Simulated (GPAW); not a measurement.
# Ti (Titanium) (P6_3/mmc) in GPAW: notebook

Runs on Ti (Titanium). Level: PBEsol. Tasks: single point.

All numbers are computed with GPAW 26.7.0; they aren't measurements. Logs are shortened: lines on timing, memory, paths and dates and some standing lists are left out, and cuts for length are marked. The log counts tension as positive stress, the text compression.

## Step 1: The structure

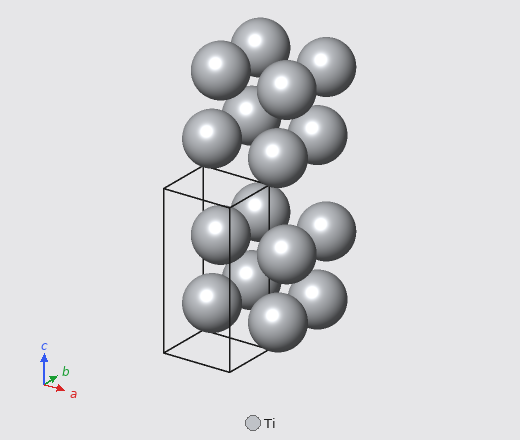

The structure, seen slightly off an axis (titanium light grey).

## Step 2: Single point, PBEsol, 16.93 Å³/atom

Contents of run.py:

```python
from ase import Atoms
from ase.dft.bandgap import bandgap
from ase.io import write
from ase.units import GPa
from gpaw import GPAW, PW, setup_paths

setup_paths.insert(0, '.')

atoms = Atoms(['Ti', 'Ti'],
              cell=[[2.95, 0.0, 0.0],
                    [-1.475, 2.5547749412, 0.0],
                    [0.0, 0.0, 4.4928]],
              scaled_positions=[[0.6666666667, 0.3333333333, 0.75],
                                [0.3333333333, 0.6666666667, 0.25]],
              pbc=True)

calc = GPAW(mode=PW(600),
            xc='PBEsol',
            kpts={'size': (10, 10, 6), 'gamma': True},
            occupations={'name': 'fermi-dirac', 'width': 0.05},
            nbands=24,
            convergence={'density': 1e-05, 'energy': 1e-05},
            maxiter=150,
            txt='gpaw.txt')
atoms.calc = calc
energy = atoms.get_potential_energy()
forces = atoms.get_forces()
stress = atoms.get_stress()
calc.write('gs.gpw')
write('result.traj', atoms)
print(f'Energy: {energy:.6f} eV')
print('Forces (eV/A):')
print(forces.round(4))
print('Stress (GPa):', (stress / GPa).round(3))
print('Fermi level:', round(calc.get_fermi_level(), 4), 'eV')
print(f'Gap: {bandgap(calc)[0]:.4f} eV, direct: {bandgap(calc, direct=True)[0]:.4f} eV')
```

Potentials or basis: PAW data sets generated in the run's folder for this functional, pw.

Run with:

```console
gpaw-setup -f PBEsol Ti
OMP_NUM_THREADS=1 python run.py
```

gpaw.txt:

```text
__  _  _
 | _ |_)|_||  |
 |__||  | ||/\| - 26.7.0

Input parameters:
  mode=PW(ecut=600.0),
  convergence={'density': 1e-05, 'energy': 1e-05},
  kpts=MonkhorstPack(size=(10, 10, 6), gamma=True),
  maxiter=150,
  nbands=24,
  occupations=Occupations(name='fermi-dirac', width=0.05),
  xc=XC(name='PBEsol')

Diagonalizing LCAO Hamiltonian
Converting LCAO to pw mode

          Ti

        Ti

Atoms  # Å, Bohr magnetons
|   | symbol |         x |        y |        z |    initial magnetic moments |
|---|--------|-----------|----------|----------|-----------------------------|
| 0 |     Ti |  1.475000 | 0.851592 | 3.369600 | ( 0.0000,  0.0000,  0.0000) |
| 1 |     Ti | -0.000000 | 1.703183 | 1.123200 | ( 0.0000,  0.0000,  0.0000) |

Unit cell  # Å
| periodic |         x |        y |        z |  lengths |     angles |
|----------|-----------|----------|----------|----------|------------|
|      yes |  2.950000 | 0.000000 | 0.000000 | 2.950000 |  90.000000 |
|      yes | -1.475000 | 2.554775 | 0.000000 | 2.950000 |  90.000000 |
|      yes |  0.000000 | 0.000000 | 4.492800 | 4.492800 | 120.000000 |

Number of symmetries: 12
Symmetry operations  # r_c * U_cc + t_c -> r_c
|    | kind |            matrix            |
|----|------|------------------------------|
|  0 |  σ   |  1, 1, 0,  0,-1, 0,  0, 0, 1 |
|  1 |  S6  |  1, 1, 0, -1, 0, 0,  0, 0,-1 |
|  2 |  E   |  1, 0, 0,  0, 1, 0,  0, 0, 1 |
|  3 |  C2  |  1, 0, 0, -1,-1, 0,  0, 0,-1 |
|  4 |  C2  |  0, 1, 0,  1, 0, 0,  0, 0,-1 |
|  5 |  C3  |  0, 1, 0, -1,-1, 0,  0, 0, 1 |
|  6 |  S6  |  0,-1, 0,  1, 1, 0,  0, 0,-1 |
|  7 |  σ   |  0,-1, 0, -1, 0, 0,  0, 0, 1 |
|  8 |  σ   | -1, 0, 0,  1, 1, 0,  0, 0, 1 |
|  9 |  i   | -1, 0, 0,  0,-1, 0,  0, 0,-1 |
| 10 |  C3  | -1,-1, 0,  1, 0, 0,  0, 0, 1 |
| 11 |  C2  | -1,-1, 0,  0, 1, 0,  0, 0,-1 |

BZ-sampling:
  Number of BZ points: 600
  Number of IBZ points: 72

  Monkhorst-Pack size: [10, 10, 6]
  Monkhorst-Pack shift: [0.05, 0.05, 0.08333333333333333]

K-points  # in reciprocal-cell coordinates
|     |                                coordinates |     weight |
|-----|--------------------------------------------|------------|
|   0 | (  0.00000000,   0.00000000,   0.00000000) | 0.00166667 |
|   1 | (  0.00000000,   0.00000000,   0.16666667) | 0.00333333 |
|   2 | (  0.00000000,   0.00000000,   0.33333333) | 0.00333333 |
|   3 | (  0.00000000,   0.00000000,   0.50000000) | 0.00166667 |
|   4 | (  0.10000000,   0.00000000,  -0.33333333) | 0.01000000 |
|   5 | (  0.10000000,   0.00000000,  -0.16666667) | 0.01000000 |
|   6 | (  0.10000000,   0.00000000,   0.00000000) | 0.01000000 |
|   7 | (  0.10000000,   0.00000000,   0.16666667) | 0.01000000 |
|   8 | (  0.10000000,   0.00000000,   0.33333333) | 0.01000000 |
|   9 | (  0.10000000,   0.00000000,   0.50000000) | 0.01000000 |
| ... |                                            |            |
|  71 | (  0.50000000,   0.50000000,   0.50000000) | 0.00500000 |

Plane wave coefficients: 1142
Cutoff: 600.0 eV

Spin-components: 1 (collinear spins)
Bands:           24
Projectors:      12
Spin-degeneracy: 2
Datatype:        complex128

Parallelization:
  kpt:    1
  domain: 1
  band:   1

Density:
  Valence electrons: 24.0
  Components: 1
  Grid points: [18 18 27]
  Charge: 0.0  # |e|

Potential:
  Grid points: [18 18 27]

species:
  Ti:
    name:    Titanium
    Z:       22.0
    valence: 12
    core:    10
    charge:  0.0  # [|e|]
    compensation charges:
      type: gauss
      rc: 0.38  # [Å]
      lmax: 2
    cutoffs:
      filter: 2.23  # [Å]
      core: 1.02  # [Å]
    projectors
    | kind |    occ | energy [eV] | rcut [Å] |
    |------|--------|-------------|----------|
    |   3s |  2.000 |     -62.441 |    1.270 |
    |   4s |  2.000 |      -4.477 |    1.270 |
    |   3p |  6.000 |     -38.776 |    1.058 |
    |   4p |  0.000 |      -1.449 |    1.058 |
    |   3d |  2.000 |      -4.275 |    1.058 |
    |    d |        |      22.937 |    1.058 |

    Using partial waves for Ti as LCAO basis

Reference energy: -46395.495296  # eV

eigensolver:
  PPCG
  Converge bands: occupied
  niter=2

density mixing:
  MSR1-Mixer
  Pratt-step length: 0.05
  Maximum mixing coefficient: 0.75
  Old densities: 10
  SVD Regularization: 0.005
  Good broyden scale: 1.0
  Trust region scale: 1.0
  Backstep threshold: 4.0
  History deletion threshold: 6.0
  Fourier metric: weight=20.0, sigma=0.015

occupation numbers:
  Fermi-Dirac:
    width: 0.0500  # eV

poisson solver:
  ecut: 4800.0  # eV

xc functional:
  name: PBEsol with 2 nearest neighbor stencil

convergence criteria:
[... 6 lines left out ...]
|iter     | |      energy | eigst |  dens |
|---------|-|-------------|-------|-------|
|iter:   1| |  -14.844854 | -0.10 |       |
|iter:   2| |  -14.727875 | -2.53 | -1.22 |
|iter:   3| |  -14.330167 | -1.35 | -1.27 |
|iter:   4| |  -14.333803 | -3.44 | -1.97 |
|iter:   5| |  -14.335643 | -3.68 | -2.30 |
|iter:   6| |  -14.335690 | -5.68 | -3.38 |
|iter:   7| |  -14.335700c| -6.31 | -3.81 |
|iter:   8| |  -14.335700c| -8.07c| -4.67 |
|iter:   9| |  -14.335700c| -7.97c| -5.03c|

Converged in 9 steps
Energy contributions relative to reference atoms: (reference = -46395.495296)

Energy contributions:
  Kinetic:          11.024704
  Coulomb:         -10.511390
  Zero:              0.044337
  External:          0.000000
  Xc:              -14.884827
  Entropy:          -0.017047
  Spinorbit:         0.000000
  ----------------------------
  Free energy:     -14.344224
  Extrapolated:    -14.335700

dipole moment: (0.000000, 0.000000, 0.000000)  # |e|*Ang

Fermi level: 8.684
Eigenvalues  # (at kpt = [0.000, 0.000, 0.000])
| band index |      eig [eV] | occ [0-2] |
|------------|---------------|-----------|
|          0 |       -47.869 |     2.000 |
|        ... |               |           |
|          2 |       -24.653 |     2.000 |
|          3 |       -23.942 |     2.000 |
|          4 |       -23.942 |     2.000 |
|          5 |       -23.812 |     2.000 |
|          6 |       -23.806 |     2.000 |
|          7 |       -23.806 |     2.000 |
[... 8 lines left out ...]
|         16 |        10.164 |     0.000 |
|         17 |        10.164 |     0.000 |
|        ... |               |           |
|         23 |        26.864 |     0.000 |

No gap
No difference between direct/indirect transitions

Forces  # eV/Ang
|        x |       y |        z |
|----------|---------|----------|
| -0.00000 | 0.00000 | -0.00020 |  # Ti   0
|  0.00000 | 0.00000 |  0.00020 |  # Ti   1

Stress tensor  # eV/Ang^3
|        x |        y |         z |
|----------|----------|-----------|
| 0.018916 | 0.000000 |  0.000000 |
| 0.000000 | 0.018916 |  0.000000 |
| 0.000000 | 0.000000 | -0.004964 |

# Writing to gs.gpw (mode='')
```

stdout:

```text
Energy: -14.335700 eV
Forces (eV/A):
[[-0.      0.     -0.0002]
 [ 0.      0.      0.0002]]
Stress (GPa): [ 3.031  3.031 -0.795  0.     0.     0.   ]
Fermi level: 8.6838 eV
Gap: 0.0000 eV, direct: 0.0000 eV
```

Run time: 43 s. Hardware: 1 thread of Arm Neoverse V1, shared host; peak memory 0.18 GiB.

What came out:

| Quantity | Value |
| --- | --- |
| Free energy | -14.3442 eV |
| Pressure | -1.8 GPa |
| Band gap on the k mesh | none (metal or under the smearing width) |

Caveat: the density grid can change from cell to cell, which puts small steps into energies and stress.

## Step 3: Single point, PBEsol, 17.28 Å³/atom

Edit run.py of step 2 so:

```diff
@@ -11,3 +11,3 @@
                     [-1.475, 2.5547749412, 0.0],
-                    [0.0, 0.0, 4.4928]],
+                    [0.0, 0.0, 4.5864]],
               scaled_positions=[[0.6666666667, 0.3333333333, 0.75],
```

Potentials or basis: PAW data sets generated in the run's folder for this functional, pw.

Run with:

```console
gpaw-setup -f PBEsol Ti
OMP_NUM_THREADS=1 python run.py
```

Wall time 46 s (1 thread of Arm Neoverse V1, shared host); peak memory 0.18 GiB.

It converged, with:

| Item | Value |
| --- | --- |
| Free energy | -14.3426 eV |
| Pressure | -4.1 GPa |
| Band gap on the k mesh | none (metal or under the smearing width) |

Caveat: the density grid can change from cell to cell, which puts small steps into energies and stress.

## Step 4: The reference run

An earlier run on the cell as given: functional PBEsol; potentials or basis PAW data sets generated in the run's folder for this functional; cutoff 600 eV; basis pw; k mesh 10 × 10 × 6; occupations fermi-dirac, width 0.05 eV; no spin polarisation.

* Pressure: -6.2 GPa
* Band gap on the k mesh: none (metal or under the smearing width)
